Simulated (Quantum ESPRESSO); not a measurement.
## Energy of TaN along an even scaling of the cell

System: TaN (Fm-3m, 2 atoms in the cell).
Method: Kohn-Sham DFT of a periodic cell, r2SCAN, SG15 PBE 1.2, no spin polarisation (Quantum ESPRESSO 7.5).

The 7 runs differ only in the geometry, by an even scaling of the cell at fixed fractional positions. The structure derives from a Materials Project entry.

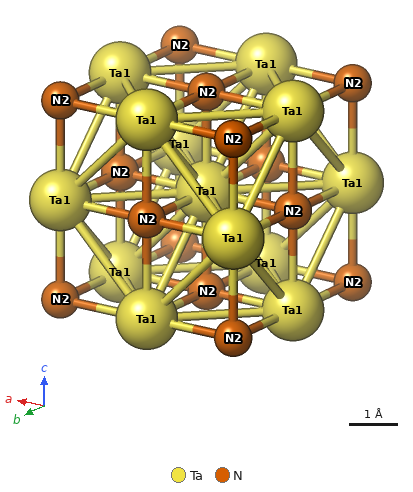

Figure 1. The structure of run 4 (ball-and-stick view of the cell 4 times as large as that of the calculation, set on its symmetry axes, seen at an oblique angle; atoms are numbered from 1 in the order of the input). An atom can appear more than once, as a periodic image.

## Input of run 4
```
&CONTROL
  calculation = 'scf'
  prefix = 'pwscf'
  outdir = './tmp'
  pseudo_dir = './pseudo'
  tstress = .true.
  disk_io = 'nowf'
/
&SYSTEM
  ibrav = 0
  nat = 2
  ntyp = 2
  ecutwfc = 88
  nbnd = 24
  input_dft = 'r2scan'
  occupations = 'smearing'
  smearing = 'fd'
  degauss = 0.00367493
  nosym = .true.
  nr1 = 36
  nr2 = 36
  nr3 = 36
/
&ELECTRONS
  conv_thr = 1d-08
  electron_maxstep = 120
  mixing_beta = 0.5
/
ATOMIC_SPECIES
Ta   180.9479 Ta_ONCV_PBE-1.2.upf
N     14.0070 N_ONCV_PBE-1.2.upf
CELL_PARAMETERS angstrom
   0.0000000000    2.2113230000    2.2113230000
   2.2113230000    0.0000000000    2.2113230000
   2.2113230000    2.2113230000    0.0000000000
ATOMIC_POSITIONS crystal
Ta     0.5000000000    0.5000000000    0.5000000000
N      0.0000000000    0.0000000000    0.0000000000
K_POINTS automatic
6 6 6 0 0 0
```

Command:
```bash
OMP_NUM_THREADS=1 mpirun -n 4 pw.x -nk 4 -in pw.in > pw.out
```

Run 2 differs from it as follows:
```diff
-   0.0000000000    2.2113230000    2.2113230000
-   2.2113230000    0.0000000000    2.2113230000
-   2.2113230000    2.2113230000    0.0000000000
+   0.0000000000    2.1814365931    2.1814365931
+   2.1814365931    0.0000000000    2.1814365931
+   2.1814365931    2.1814365931    0.0000000000
```

## Results, with one run withheld

| run | volume per atom (Å³) | free energy per atom, from the lowest run given (meV) | pressure (GPa) |
| --- | --- | --- | --- |
| 1 | 10.164 | 0.00 | 5.54 |
| 2 | 10.381 | ? | ? |
| 3 | 10.597 | 5.85 | −9.35 |
| 4 | 10.813 | 22.75 | −15.60 |
| 5 | 11.030 | 47.62 | −21.17 |
| 6 | 11.246 | 79.56 | −26.10 |
| 7 | 11.462 | 117.77 | −30.48 |

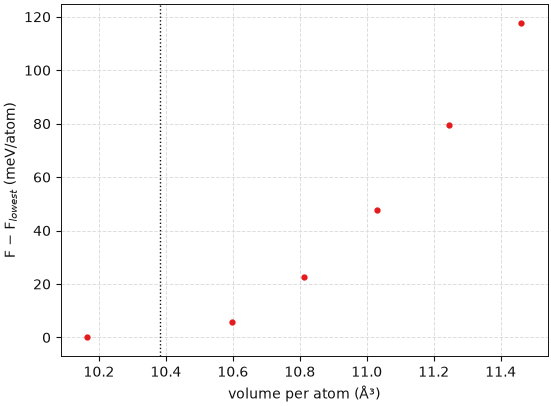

Figure 2. Free energy per atom of the runs given; the dotted line marks run 2.

Estimate the energy of run 2 from the others.

A cubic polynomial in V^(−2/3) (the Birch–Murnaghan form), fitted to the 6 runs given, misses them by at most 0.03 meV per atom. With x = V^(−2/3) − 0.20377 Å⁻², it reads F = 28.688 − 8555.4 x + 5.8034e+05 x² + 6.9693e+05 x³ (meV per atom). At run 2 it gives −2.08 meV per atom, and the run itself gives −2.10. The slope of the fit gives a pressure −dF/dV of −2.33 GPa there, and the run prints −2.33 GPa. The fit has its minimum at 10.314 Å³ per atom, where V d²F/dV² gives 366 GPa: the bulk modulus at this level, since symmetry fixes the shape and the positions.

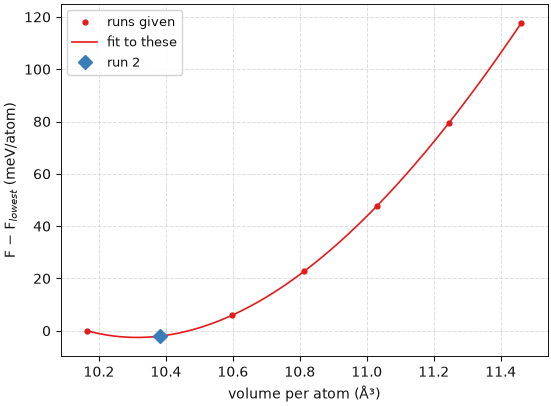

Figure 3. The fit and the withheld run.

## Some lines of the output (run 2)
```
[...]
     total energy              =    -515.34921797 Ry
     total energy              =    -515.35175088 Ry
     total energy              =    -515.43441620 Ry
     total energy              =    -515.43518492 Ry
     total energy              =    -515.43517174 Ry
     total energy              =    -515.43519731 Ry
     total energy              =    -515.43519804 Ry
     total energy              =    -515.43519811 Ry
     total energy              =    -515.43519812 Ry
     the Fermi energy is    31.6060 ev
!    total energy              =    -515.43519812 Ry
     The total energy is F=E-TS. E is the sum of the following terms:
     Computing stress (Cartesian axis) and pressure
          total   stress  (Ry/bohr**3)                   (kbar)     P=      -23.29
```

Notes: Further notes kept with the run: potentials made for another functional. Points of doubt noted for this run: coarse mesh; potentials made for another functional. Spin–orbit coupling is left out, which matters for Ta.

Time and hardware: 7 timed runs behind this (r2SCAN single point; inputs of 2 atoms) took 2.4 to 2.6 min of wall time each (median 2.6 min), on 4 MPI ranks of AMD EPYC 7571. The hosts were shared with other jobs.
